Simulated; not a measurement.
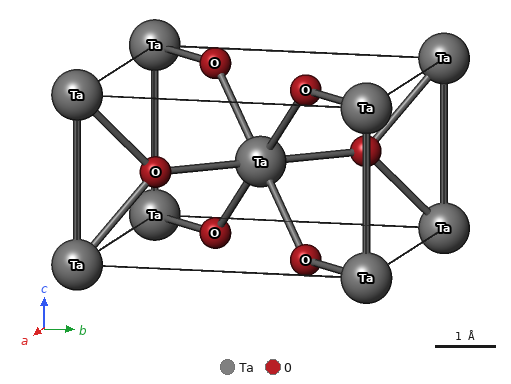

Drawn in the ball-and-stick manner and seen slightly off an axis. The frame is the conventional unit cell; atoms at its boundary are shown with their periodic copies.

Edges and angles: a = 5.00 Å, b = 5.00 Å, c = 2.88 Å, α = 90.00°, β = 90.00°, γ = 90.00°.

Sticks mark O–Ta up to 2.55 Å, Ta–Ta up to 3.13 Å (cut-off distances).

Read off the composition.

TaO2. The cell holds 2 Ta, 4 O, counting shared atoms by their share.

Determine the space group.

P4_2/mnm (No. 136), with Ta on 2a and O on 4f.

What are the neighbours of O?

Three Ta at about 2.0 to 2.1 Å.

Provenance: a structure listed in the Materials Project. This is the structure after a relaxation with DFT PBE, scalar-relativistic, plane waves, PAW.

Time and hardware: a run of the PBE cell relaxation behind this took 3.9 min of wall time on one thread of Intel Xeon Platinum 8259CL (Skylake/Cascade Lake). Shared host; development build.
